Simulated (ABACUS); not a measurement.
## Electronic-structure run of As (part 3 of 3)

As (R-3m, 2 atoms in the cell); Kohn-Sham DFT of a periodic cell, PBE, spin-orbit coupling, PseudoDojo NC FR 0.4 PBE stringent, no spin polarisation (ABACUS 3.10.1); cutoff 1428.6 eV, 6×6×6 k-mesh, fermi-dirac of 0.05 eV. The structure derives from an entry of the Crystallography Open Database.

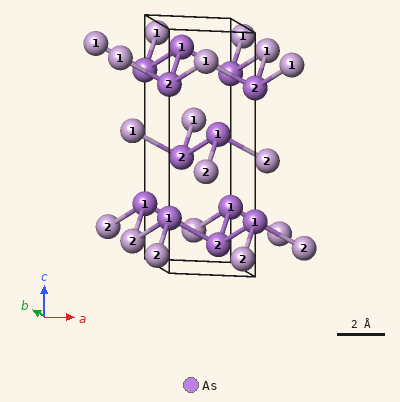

Figure 1. The structure (ball-and-stick view of the cell 3 times as large as that of the calculation, set on its symmetry axes, seen slightly off an axis; neighbours outside the cell are drawn fainter; atoms are numbered from 1 in the order of the input).

**The program's output, continued**
```
 6/216 kpoint (Cartesian) = 0.22154 0.12790 0.079047 (1318 pws)
       1       -173.770     0.00462963
       2       -173.770     0.00462963
       3       -173.770     0.00462963
       4       -173.770     0.00462963
       5       -120.551     0.00462963
       6       -120.551     0.00462963
       7       -120.547     0.00462963
       8       -120.547     0.00462963
       9       -115.552     0.00462963
      10       -115.552     0.00462963
      11       -115.548     0.00462963
      12       -115.548     0.00462963
      13       -115.523     0.00462963
      14       -115.523     0.00462963
      15       -115.520     0.00462963
      16       -115.520     0.00462963
      17       -24.6647     0.00462963
      18       -24.6647     0.00462963
      19       -24.6404     0.00462963
      20       -24.6404     0.00462963
      21       -24.6224     0.00462963
      22       -24.6224     0.00462963
      23       -24.6019     0.00462963
      24       -24.6019     0.00462963
      25       -23.9496     0.00462963
      26       -23.9496     0.00462963
      27       -23.9378     0.00462963
      28       -23.9378     0.00462963
      29       -23.9175     0.00462963
      30       -23.9175     0.00462963
      31       -23.8706     0.00462963
      32       -23.8706     0.00462963
      33       -23.8615     0.00462963
      34       -23.8615     0.00462963
      35       -23.8573     0.00462963
      36       -23.8573     0.00462963
      37       -2.62067     0.00462963
      38       -2.62067     0.00462963
      39        5.09496     0.00462963
      40        5.09496     0.00462963
      41        9.44674     0.00462963
      42        9.44674     0.00462963
      43        9.81151     0.00462963
      44        9.81151     0.00462963
      45        10.2574     0.00462963
      46        10.2574     0.00462963
      47        13.9047    1.22339e-18
      48        13.9047    1.22339e-18
      49        14.6371    5.31750e-25
      50        14.6371    5.31750e-25
      51        14.8389    9.38850e-27
      52        14.8389    9.38850e-27
      53        18.3895    1.35851e-57
      54        18.3895    1.35851e-57
      55        19.2256    7.41850e-65
      56        19.2256    7.41850e-65
      57        19.3394    7.61502e-66
      58        19.3394    7.61502e-66
      59        23.3066        0.00000
      60        23.3066        0.00000
      61        23.5500        0.00000
      62        23.5500        0.00000
      63        24.5640        0.00000
      64        24.5640        0.00000
      65        30.4575        0.00000
      66        30.4575        0.00000
      67        33.6795        0.00000
      68        33.6795        0.00000

[... levels at 210 further k points ...]

-------------------------------------------------------------------------------------------
       Total Magnetism (uB)                    x                    y                    z
-------------------------------------------------------------------------------------------
                        As1         0.0000000000         0.0000000000         0.0000000000
                        As2         0.0000000000         0.0000000000         0.0000000000
-------------------------------------------------------------------------------------------

-------------------------------------------------------------------------------------------
       Total Magnetism (uB)       Magnitude (uB)       Polar (degree)     Azimuth (degree)
-------------------------------------------------------------------------------------------
                        As1         0.0000000000                 -nan         0.0000000000
                        As2         0.0000000000                 -nan         0.0000000000
-------------------------------------------------------------------------------------------

 correction force for each atom along direction 1 is 1.08833e-13
 correction force for each atom along direction 2 is 2.03523e-13
 correction force for each atom along direction 3 is -2.78525e-13
------------------------------------------------------------------------------------------
 TOTAL-FORCE (eV/Angstrom)
------------------------------------------------------------------------------------------
                       As1         0.0000000000         0.0000000000         0.4936938009
                       As2         0.0000000000         0.0000000000        -0.4936938009
------------------------------------------------------------------------------------------

----------------------------------------------------------------
 TOTAL-STRESS (KBAR)
----------------------------------------------------------------
        53.4213132105        -0.0000000743         0.0000005480
        -0.0000000743        53.4213184930         0.0000004037
         0.0000005480         0.0000004037        38.0316575495
----------------------------------------------------------------
 TOTAL-PRESSURE: 48.291430 KBAR

 --------------------------------------------
 !FINAL_ETOT_IS -16610.3393965344330354 eV
 --------------------------------------------
```

**Standard output**
```
ABACUS v3.10.1

               Atomic-orbital Based Ab-initio Computation at UStc

%%%%%%%%%%%%%%%%%%%%%%%%%%%%%%%%%%%%%%%%%%%%%%%%%%%%%%%%%%%%%%%%%%%%%%%%%%%%%%%%%%%%%%%%%%%%%%%%%%%%%%%%%
 Warning: the number of valence electrons in pseudopotential > 5 for As: [Ar] 3d10 4s2 4p3
 Pseudopotentials with additional electrons can yield (more) accurate outcomes, but may be less efficient.
 If you're confident that your chosen pseudopotential is appropriate, you can safely ignore this warning.
%%%%%%%%%%%%%%%%%%%%%%%%%%%%%%%%%%%%%%%%%%%%%%%%%%%%%%%%%%%%%%%%%%%%%%%%%%%%%%%%%%%%%%%%%%%%%%%%%%%%%%%%%

 UNIFORM GRID DIM        : 54 * 54 * 54
 UNIFORM GRID DIM(BIG)   : 27 * 27 * 27
 ---------------------------------------------------------
 Self-consistent calculations for electrons
 ---------------------------------------------------------
 SPIN    KPOINTS         PROCESSORS  THREADS     NBASE
 4       216             4           4           88
 ---------------------------------------------------------
 Use Systematically Improvable Atomic bases
 ---------------------------------------------------------
 ELEMENT ORBITALS        NBASE       NATOM       XC
 As      3s3p2d-7au      22          2
 ---------------------------------------------------------
 Initial plane wave basis and FFT box
 ---------------------------------------------------------
 -------------------------------------------
 SELF-CONSISTENT :
 -------------------------------------------
 START CHARGE      : atomic
 ITER     TMAGX      TMAGY      TMAGZ       AMAG        ETOT/eV          EDIFF/eV         DRHO
 GV1     -1.35e-15   1.77e-16   5.44e-16   4.42e-15  -1.66103404e+04   0.00000000e+00   1.4321e-02
 GV2     -1.37e-16   1.66e-16  -8.11e-16   4.68e-15  -1.66103387e+04   1.75459511e-03   8.8316e-03
 GV3     -7.49e-16  -6.09e-16   8.74e-16   4.36e-15  -1.66103393e+04  -6.45771094e-04   6.3968e-04
 GV4      4.09e-16  -3.62e-16   1.52e-15   3.48e-15  -1.66103394e+04  -8.11539965e-05   1.1928e-04
 GV5     -1.78e-16  -1.27e-17  -7.20e-16   4.15e-15  -1.66103394e+04  -2.61312331e-06   4.7480e-05
 GV6      6.88e-16  -6.64e-16  -1.44e-15   4.08e-15  -1.66103394e+04  -1.69809566e-07   8.1715e-06
 GV7     -8.42e-16   6.80e-17   5.82e-16   3.66e-15  -1.66103394e+04  -5.40448000e-09   1.1081e-06
 GV8      4.02e-16  -3.88e-16  -9.26e-16   4.10e-15  -1.66103394e+04  -4.60943057e-10   9.4420e-08
----------------------------------------------------------------
 TOTAL-STRESS (KBAR)
----------------------------------------------------------------
        53.4213132105        -0.0000000743         0.0000005480
        -0.0000000743        53.4213184930         0.0000004037
         0.0000005480         0.0000004037        38.0316575495
----------------------------------------------------------------
 TOTAL-PRESSURE: 48.291430 KBAR
```

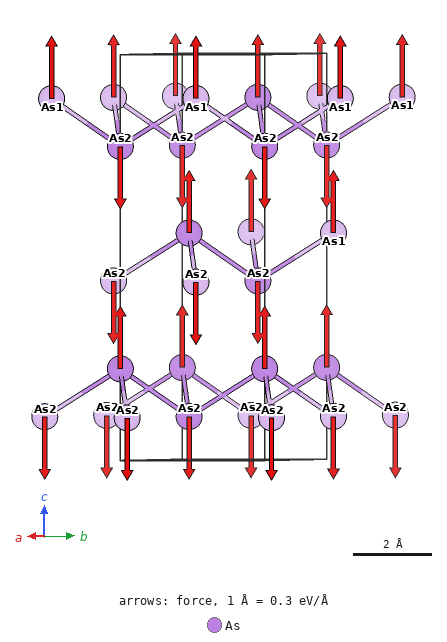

Figure 2. Forces on the atoms as red arrows (ball-and-stick view of the cell 3 times as large as that of the calculation, set on its symmetry axes, seen at an oblique angle; neighbours outside the cell are drawn fainter; atoms are numbered from 1 in the order of the input). The largest act on As1, As2 (0.49 eV/Å). The geometry is not a stationary point of this energy.

The run was set up as follows.

**The input**
```python
"""ABACUS run from a structure file: ASE reads it, the script writes STRU, KPT and INPUT."""
import re
import subprocess
import spglib
from ase import Atoms
from ase.io import read
from ase.units import Bohr

atoms = read("As.cif")
cell, frac, numbers = spglib.standardize_cell((atoms.cell[:], atoms.get_scaled_positions(), atoms.numbers), to_primitive=True, symprec=1e-4)
atoms = Atoms(numbers=numbers, cell=cell, scaled_positions=frac, pbc=True)  # the primitive cell
atoms = atoms[(-atoms.numbers).argsort(kind="stable")]  # ABACUS lists atoms element by element
pseudo = {'As': 'As.upf'}
orbital = {'As': 'As_confined-atom_7au_3s3p2d.orb'}
magmoms = None
kmesh = [6, 6, 6]
params = {
    'suffix': 'As',
    'calculation': 'scf',
    'basis_type': 'lcao',
    'pseudo_dir': './',
    'orbital_dir': './',
    'symmetry': 0,
    'dft_functional': 'pbe',
    'ecutwfc': 105,
    'pseudo_rcut': 10,
    'nspin': 4,
    'nbands': 68,
    'ks_solver': 'scalapack_gvx',
    'smearing_method': 'fd',
    'smearing_sigma': 0.00367493,
    'scf_thr': 1e-07,
    'scf_nmax': 100,
    'mixing_type': 'broyden',
    'mixing_beta': 0.4,
    'cal_force': 1,
    'cal_stress': 1,
    'noncolin': 0,
    'lspinorb': 1,
    'out_mul': 1,
    'out_chg': 1,
}

symbols = atoms.get_chemical_symbols()
elements = list(dict.fromkeys(symbols))
lines = ["ATOMIC_SPECIES"] + [f"{e} {atoms.get_masses()[symbols.index(e)]:.4f} {pseudo[e]}" for e in elements]
if orbital:
    lines += ["", "NUMERICAL_ORBITAL"] + [orbital[e] for e in elements]
lines += ["", "LATTICE_CONSTANT", f"{1 / Bohr:.10f}", "", "LATTICE_VECTORS"]
lines += [" ".join(f"{x:.10f}" for x in v) for v in atoms.cell]
lines += ["", "ATOMIC_POSITIONS", "Direct"]
for e in elements:
    lines += ["", e, "0.0", str(symbols.count(e))]
    for i, p in enumerate(atoms.get_scaled_positions(wrap=False)):
        if symbols[i] == e:
            mag = "" if magmoms is None else " mag " + " ".join(str(x) for x in (magmoms[i] if isinstance(magmoms[i], list) else [magmoms[i]]))
            lines.append(" ".join(f"{x:.10f}" for x in p) + " 1 1 1" + mag)
open("STRU", "w").write("\n".join(lines) + "\n")
open("KPT", "w").write("K_POINTS\n0\nGamma\n%d %d %d 0 0 0\n" % tuple(kmesh))
open("INPUT", "w").write("INPUT_PARAMETERS\n" + "".join(f"{k:<20s}{v}\n" for k, v in params.items()))

done = subprocess.run(['mpirun', '-np', '4', 'abacus'])
if done.returncode:
    raise SystemExit(done.returncode)
log = open("OUT.As/running_scf.log").read()
print("final energy (eV):", re.findall(r"FINAL_ETOT_IS (\S+)", log))
```

**File As.cif**
```
data_As
_cell_length_a 3.76159380
_cell_length_b 3.76159380
_cell_length_c 10.54218598
_cell_angle_alpha 90.00000000
_cell_angle_beta 90.00000000
_cell_angle_gamma 120.00000000
_space_group_name_H-M_alt 'R-3m'
_space_group_name_Hall '-R 3 2"'
_space_group_IT_number 166
loop_
_space_group_symop_operation_xyz
'x,y,z'
'-x,-y,-z'
'-y,x-y,z'
'y,-x+y,-z'
'-x+y,-x,z'
'x-y,x,-z'
'y,x,-z'
'-y,-x,z'
'x-y,-y,-z'
'-x+y,y,z'
'-x,-x+y,-z'
'x,x-y,z'
'x+2/3,y+1/3,z+1/3'
'-x+2/3,-y+1/3,-z+1/3'
'-y+2/3,x-y+1/3,z+1/3'
'y+2/3,-x+y+1/3,-z+1/3'
'-x+y+2/3,-x+1/3,z+1/3'
'x-y+2/3,x+1/3,-z+1/3'
'y+2/3,x+1/3,-z+1/3'
'-y+2/3,-x+1/3,z+1/3'
'x-y+2/3,-y+1/3,-z+1/3'
'-x+y+2/3,y+1/3,z+1/3'
'-x+2/3,-x+y+1/3,-z+1/3'
'x+2/3,x-y+1/3,z+1/3'
'x+1/3,y+2/3,z+2/3'
'-x+1/3,-y+2/3,-z+2/3'
'-y+1/3,x-y+2/3,z+2/3'
'y+1/3,-x+y+2/3,-z+2/3'
'-x+y+1/3,-x+2/3,z+2/3'
'x-y+1/3,x+2/3,-z+2/3'
'y+1/3,x+2/3,-z+2/3'
'-y+1/3,-x+2/3,z+2/3'
'x-y+1/3,-y+2/3,-z+2/3'
'-x+y+1/3,y+2/3,z+2/3'
'-x+1/3,-x+y+2/3,-z+2/3'
'x+1/3,x-y+2/3,z+2/3'
loop_
_atom_site_label
_atom_site_type_symbol
_atom_site_symmetry_multiplicity
_atom_site_Wyckoff_symbol
_atom_site_fract_x
_atom_site_fract_y
_atom_site_fract_z
_atom_site_occupancy
As1 As 6 c 0.0000000000 0.0000000000 0.2260000000 1
```

**File INPUT**
```
INPUT_PARAMETERS
suffix              As
calculation         scf
basis_type          lcao
pseudo_dir          ./
orbital_dir         ./
symmetry            0
dft_functional      pbe
ecutwfc             105
pseudo_rcut         10
nspin               4
nbands              68
ks_solver           scalapack_gvx
smearing_method     fd
smearing_sigma      0.00367493
scf_thr             1e-07
scf_nmax            100
mixing_type         broyden
mixing_beta         0.4
cal_force           1
cal_stress          1
noncolin            0
lspinorb            1
out_mul             1
out_chg             1
```

**File STRU**
```
ATOMIC_SPECIES
As 74.9216 As.upf

NUMERICAL_ORBITAL
As_confined-atom_7au_3s3p2d.orb

LATTICE_CONSTANT
1.8897261258

LATTICE_VECTORS
1.8807969000 1.0858785965 3.5140619933
-1.8807969000 1.0858785965 3.5140619933
0.0000000000 -2.1717571930 3.5140619933

ATOMIC_POSITIONS
Direct

As
0.0
2
0.2260000000 0.2260000000 0.2260000000 1 1 1
0.7740000000 0.7740000000 0.7740000000 1 1 1
```

**File KPT**
```
K_POINTS
0
Gamma
6 6 6 0 0 0
```

Run as:
```bash
OMP_NUM_THREADS=1 python run_abacus.py > log
```

**Key numbers**

- outcome: converged
- space group (tolerance 0.01 Å): R-3m (166)
- electrons treated: 46
- free energy: −16610.3394 eV
- Fermi energy of the self-consistent step: 12.111 eV
- gap on the k-point mesh: none (metallic)
- pressure: 4.83 GPa
- largest force (length of the vector): 0.494 eV/Å
- hardware: 4 threads of Intel Xeon @ 2.50GHz (Skylake/Cascade Lake), 16 GiB of memory available, shared host

**Notes**

Points of doubt noted for this run: home made orbitals.
